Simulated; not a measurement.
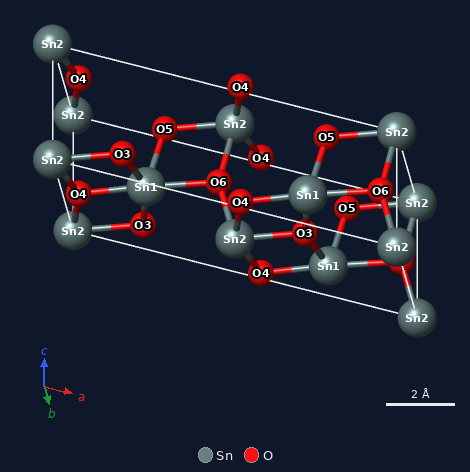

The structure (ball-and-stick view of the cell 2 times as large as that of the calculation, set on its symmetry axes, seen at an oblique angle; atoms are numbered from 1 in the order of the input). An atom can appear more than once, as a periodic image. Near neighbours in the periodic cell (some may lie outside the picture): Sn has 6 O at 2.01 to 2.16 Å; O has 3 Sn at 2.01 to 2.16 Å.

**What a change does: single-point calculation on SnO₂**

System: SnO₂ (Cm, 6 atoms in the cell).
Method of run 1: DFT r2SCAN, scalar-relativistic, plane waves, PAW, no spin polarisation.

The structure derives from a Materials Project entry. Text and figures count atoms from 1; the logs count them from 0 in places.

**Input file, run 1**
```yaml
crystal:
  lattice:
    - [-2.0000686112, 2.0000686112, 5.1236788559]
    - [2.0000686112, -2.0000686112, 5.1236788559]
    - [2.0000686112, 2.0000686112, -5.1236788559]
  atoms:
    - { symbol: Sn, position: [0.7730760539, 0.257692018, 0.5153840359] }
    - { symbol: Sn, position: [0.0, 0.0, 0.0] }
    - { symbol: O, position: [0.79652259, 0.79652259, 0.0] }
    - { symbol: O, position: [0.95347741, 0.45347741, 0.5] }
    - { symbol: O, position: [0.20347741, 0.20347741, 0.0] }
    - { symbol: O, position: [0.54652259, 0.04652259, 0.5] }
basis:
  ecutwfc: 500
kpoints:
  mp_grid: { grid: [10, 10, 10] }
hamiltonian:
  xc: r2scan
scf:
  occupations: { method: gaussian, width: 0.05 }
output:
  forces: true
  stress: true
  eigenvalues: true
```

Command:
```bash
dft run input.yaml --threads 2 --pin off --max-ram 5120MiB --backend cpu --events-out ev --progress --plain --runs-dir out
```

Hardware: 2 threads of Arm Neoverse V1, 24 GiB of memory available, shared host.

**Output, shortened to warnings, some set-up lines, iterations and results (run 1)**
```
Basis set: ecut = 500 eV, 2099 PW (Γ), FFT grids on a1+a3, a2+a3, a3, exchange–correlation on 120×120×180 points (64 copies of the dense FFT grid, shifted against one another)
Symmetry: 2 space group operations
k-points: 282 of 1000 (time reversal used)
Initial density: superposition of atomic densities (neutral atoms: chi_scale 0, normalization atom), corrected by the library's trained network
[...]
SCF iter   1: F=—  HF=-14351.694309 eV  |F-HF|=—  |Δ(HF+E_count)|=         —  Δρ=1.10e-2  dr2=7.50e-2  dr2_τ=2.75e-1  ethr=1.77e-3  ⟨swp⟩=6.2  Hψ=40033  notcnv=0  defer=32
SCF iter   2: F=—  HF=-14351.801082 eV  |F-HF|=—  |Δ(HF+E_count)|=   1.07e-1  Δρ=6.24e-3  dr2=1.64e-2  dr2_τ=1.49e-3  ethr=1.44e-4  ⟨swp⟩=2.1  Hψ=17006  notcnv=0  defer=525
SCF iter   3: F=—  HF=-14351.800887 eV  |F-HF|=—  |Δ(HF+E_count)|=   1.95e-4  Δρ=1.46e-3  dr2=1.49e-3  dr2_τ=1.93e-4  ethr=3.16e-5  ⟨swp⟩=1.0  Hψ=8499  notcnv=0  defer=243
SCF iter   4: F=—  HF=-14351.800835 eV  |F-HF|=—  |Δ(HF+E_count)|=   5.20e-5  Δρ=5.11e-4  dr2=1.73e-4  dr2_τ=2.87e-5  ethr=2.86e-6  ⟨swp⟩=2.1  Hψ=12428  notcnv=0  defer=243
SCF iter   5: F=—  HF=-14351.800815 eV  |F-HF|=—  |Δ(HF+E_count)|=   1.99e-5  Δρ=1.43e-4  dr2=1.65e-5  dr2_τ=1.65e-6  ethr=3.32e-7  ⟨swp⟩=2.0  Hψ=11979  notcnv=0  defer=243
SCF iter   6: F=—  HF=-14351.800819 eV  |F-HF|=—  |Δ(HF+E_count)|=   4.22e-6  Δρ=6.01e-5  dr2=3.27e-6  dr2_τ=2.25e-7  ethr=3.17e-8  ⟨swp⟩=2.0  Hψ=12071  notcnv=0  defer=243
SCF iter   7: F=—  HF=-14351.800819 eV  |F-HF|=—  |Δ(HF+E_count)|=   5.13e-7  Δρ=1.40e-5  dr2=1.32e-7  dr2_τ=1.61e-8  ethr=6.30e-9  ⟨swp⟩=2.5  Hψ=14714  notcnv=0  defer=243
SCF iter   8: F=—  HF=-14351.800819 eV  |F-HF|=—  |Δ(HF+E_count)|=   1.07e-7  Δρ=1.17e-5  dr2=1.04e-7  dr2_τ=1.03e-8  ethr=1.92e-10  ⟨swp⟩=9.5  Hψ=39857  notcnv=0
SCF iter   9: F=-14351.800819 eV  HF=-14351.800819 eV  |F-HF|=7.87e-9  |Δ(HF+E_count)|=   1.85e-8  Δρ=3.97e-6  dr2=1.26e-8  dr2_τ=1.04e-9  ethr=1.92e-10  ⟨swp⟩=5.0  Hψ=30200  …
SCF 1 converged in 9 iterations: F = -14351.800819 eV  dr2 = 1.26e-8
SCF converged after 9 iterations
Free energy (F): -14351.800819 eV
Harris-Foulkes:  -14351.800819 eV  (|F-HF|=7.87e-9)
Internal energy: -14351.800819 eV  (E = F + TS)
E sigma→0 (E₀):  -14351.800819 eV
Fermi energy:    7.700165 eV
--- Per-component energies (eV) ---
  E_band       = -260.976252
  E_kinetic    = 1084.752386
  E_local      = -3569.430885  (includes V_loc(G=0)·N_el)
  E_nonlocal   = 131.506512
  E_hartree    = 1795.954327
  E_xc         = -1035.210311
  E_vxc        = -622.236028  (∫ρ·V_xc dr)
  E_paw        = -8985.986470  (= ΣΔE_a)
  E_vpaw       = -917.083151  (= ΣTr[D̂ρ^β])
  E_aug_tail   = 0.003971  (compensation charges beyond the density's cutoff)
  E_vtau       = 39.600596  (kinetic-family band-sum trace: ∫τ·v_τ [+ j·A + Jᵃ·Aᵃ] dr)
  E_ewald      = -3774.733224
  E_core_change = 1.342876  (= ΣΔE_core)
  E_smearing   = -0.000000  (= −TS)
  E_closure    = -0.000000  (closes the sum)
  Σ components = -14351.800819   (vs F -14351.800819, Δ=0.00e0)
--- Forces (eV/Å), atoms counted from 1 ---
  atom   1  Sn     0.00000000    -0.88222210    -2.08141996
  atom   2  Sn     0.00000000     0.01502171     0.73338297
  atom   3  O      0.00000000     0.02869371     0.27491528
  atom   4  O      0.00000000     0.02552930     0.58480215
  atom   5  O      0.00000000     0.78312125     0.15342592
  atom   6  O      0.00000000     0.02985676     0.33490924
  max |Σ_I F_I| component: 1.56e-5 eV/Å
--- Stress (GPa, compression-positive) ---
        2.780321       0.000000       0.000000
        0.000000      -3.339745      -1.484860
        0.000000      -1.484860      -0.162340
  P = ⅓ Tr σ = -0.2406 GPa (-2.406 kbar)
```

Run 2 used a changed input.

**The two runs side by side**

```tsv
quantity	run 1	run 2
outcome	converged	converged
free energy per atom (eV)	−2391.9668	−2391.9650
gap on the mesh (eV)	2.25	2.25
pressure (GPa)	−0.24	−0.18
largest force (eV/Å)	2.261	2.546
SCF iterations	9	8
irreducible k-points	282	282
plane waves at Γ	2099	2099
wall time (shared host)	95 s	82 s
```

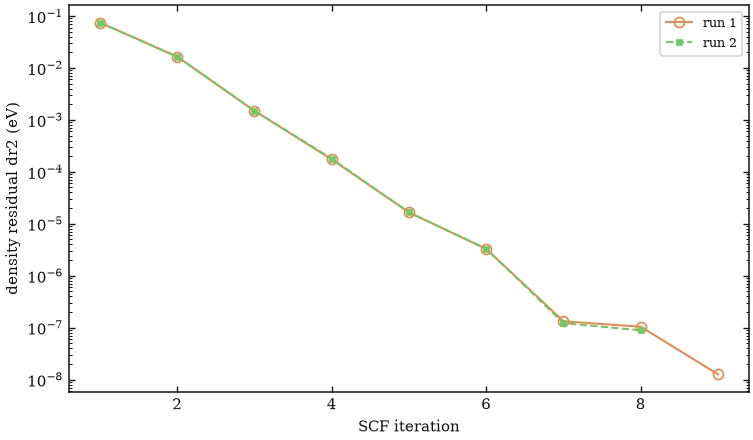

Convergence of the two runs: density residual dr2 against the SCF iteration. Run 1 takes 9 iterations in all, and run 2 takes 8.

What was changed in the input?

The change (lines with − go, lines with + come):
```diff
-    - { symbol: Sn, position: [0.7730760539, 0.257692018, 0.5153840359] }
+    - { symbol: Sn, position: [0.7269239461, 0.242307982, 0.4846159641] }
```

With the same functional and potentials, run 2 lies 1.8 meV per atom higher. The largest force goes from 2.261 to 2.546 eV/Å. The SCF takes 8 iterations against 9.

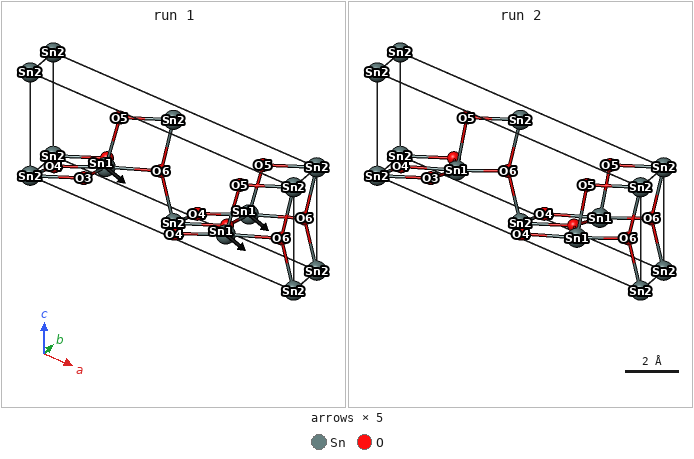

The two input geometries at one scale (ball-and-stick view of the cell 2 times as large as that of the calculation, set on its symmetry axes, seen slightly off an axis). The black arrows on the first give the shifts of the atoms relative to the cell, magnified 5 times. The atom that moves furthest is Sn1 (0.20 Å). O stays in place. The cell stays as it was. Among the contacts that change: Sn1–O4 2.007 → 2.165 Å, Sn1–O6 2.165 → 2.007 Å, Sn1–O5 2.135 → 1.979 Å, Sn1–O3 2.040 → 2.077 Å.

**Output, shortened to warnings, some set-up lines, iterations and results (run 2)**
```
Basis set: ecut = 500 eV, 2099 PW (Γ), FFT grids on a1+a3, a2+a3, a3, exchange–correlation on 120×120×180 points (64 copies of the dense FFT grid, shifted against one another)
Symmetry: 2 space group operations
k-points: 282 of 1000 (time reversal used)
Initial density: superposition of atomic densities (neutral atoms: chi_scale 0, normalization atom), corrected by the library's trained network
[...]
SCF iter   1: F=—  HF=-14351.683196 eV  |F-HF|=—  |Δ(HF+E_count)|=         —  Δρ=1.10e-2  dr2=7.50e-2  dr2_τ=2.75e-1  ethr=1.77e-3  ⟨swp⟩=6.2  Hψ=40094  notcnv=0  defer=34
SCF iter   2: F=—  HF=-14351.790013 eV  |F-HF|=—  |Δ(HF+E_count)|=   1.07e-1  Δρ=6.24e-3  dr2=1.65e-2  dr2_τ=1.49e-3  ethr=1.44e-4  ⟨swp⟩=2.1  Hψ=16993  notcnv=0  defer=527
SCF iter   3: F=—  HF=-14351.789814 eV  |F-HF|=—  |Δ(HF+E_count)|=   1.99e-4  Δρ=1.47e-3  dr2=1.50e-3  dr2_τ=1.95e-4  ethr=3.17e-5  ⟨swp⟩=1.0  Hψ=8497  notcnv=0  defer=245
SCF iter   4: F=—  HF=-14351.789759 eV  |F-HF|=—  |Δ(HF+E_count)|=   5.49e-5  Δρ=5.22e-4  dr2=1.79e-4  dr2_τ=3.02e-5  ethr=2.89e-6  ⟨swp⟩=2.1  Hψ=12390  notcnv=0  defer=245
SCF iter   5: F=—  HF=-14351.789737 eV  |F-HF|=—  |Δ(HF+E_count)|=   2.17e-5  Δρ=1.43e-4  dr2=1.66e-5  dr2_τ=1.63e-6  ethr=3.45e-7  ⟨swp⟩=2.0  Hψ=11931  notcnv=0  defer=245
SCF iter   6: F=—  HF=-14351.789741 eV  |F-HF|=—  |Δ(HF+E_count)|=   3.32e-6  Δρ=6.04e-5  dr2=3.29e-6  dr2_τ=2.27e-7  ethr=3.19e-8  ⟨swp⟩=2.0  Hψ=12079  notcnv=0  defer=245
SCF iter   7: F=—  HF=-14351.789740 eV  |F-HF|=—  |Δ(HF+E_count)|=   5.27e-7  Δρ=1.35e-5  dr2=1.22e-7  dr2_τ=1.48e-8  ethr=6.33e-9  ⟨swp⟩=2.6  Hψ=15233  notcnv=0  defer=245
SCF iter   8: F=-14351.789740 eV  HF=-14351.789740 eV  |F-HF|=6.84e-8  |Δ(HF+E_count)|=   1.05e-7  Δρ=1.08e-5  dr2=8.86e-8  dr2_τ=8.47e-9  ethr=1.92e-10  ⟨swp⟩=9.6  Hψ=39908  …
SCF 1 converged in 8 iterations: F = -14351.789740 eV  dr2 = 8.86e-8
SCF converged after 8 iterations
Free energy (F): -14351.789740 eV
Harris-Foulkes:  -14351.789740 eV  (|F-HF|=6.84e-8)
Internal energy: -14351.789740 eV  (E = F + TS)
E sigma→0 (E₀):  -14351.789740 eV
Fermi energy:    7.699813 eV
--- Per-component energies (eV) ---
  E_band       = -260.993568
  E_kinetic    = 1084.772725
  E_local      = -3569.784464  (includes V_loc(G=0)·N_el)
  E_nonlocal   = 131.513698
  E_hartree    = 1796.113058
  E_xc         = -1035.214485
  E_vxc        = -622.241721  (∫ρ·V_xc dr)
  E_paw        = -8985.990735  (= ΣΔE_a)
  E_vpaw       = -917.088600  (= ΣTr[D̂ρ^β])
  E_aug_tail   = 0.003972  (compensation charges beyond the density's cutoff)
  E_vtau       = 39.601150  (kinetic-family band-sum trace: ∫τ·v_τ [+ j·A + Jᵃ·Aᵃ] dr)
  E_ewald      = -3774.546385
  E_core_change = 1.342876  (= ΣΔE_core)
  E_smearing   = -0.000000  (= −TS)
  E_closure    = -0.000000  (closes the sum)
  Σ components = -14351.789740   (vs F -14351.789740, Δ=0.00e0)
--- Forces (eV/Å), atoms counted from 1 ---
  atom   1  Sn     0.00000000     1.24517281     2.22053088
  atom   2  Sn     0.00000000    -0.07674996    -0.76460961
  atom   3  O      0.00000000    -0.05189341    -0.21296548
  atom   4  O      0.00000000    -0.05164025    -0.33123386
  atom   5  O      0.00000000    -1.05831501    -0.33004893
  atom   6  O      0.00000000    -0.00658065    -0.58168221
  max |Σ_I F_I| component: 9.21e-6 eV/Å
--- Stress (GPa, compression-positive) ---
       -4.075061       0.000000       0.000000
        0.000000       3.698734       1.285605
        0.000000       1.285606      -0.165347
  P = ⅓ Tr σ = -0.1806 GPa (-1.806 kbar)
```
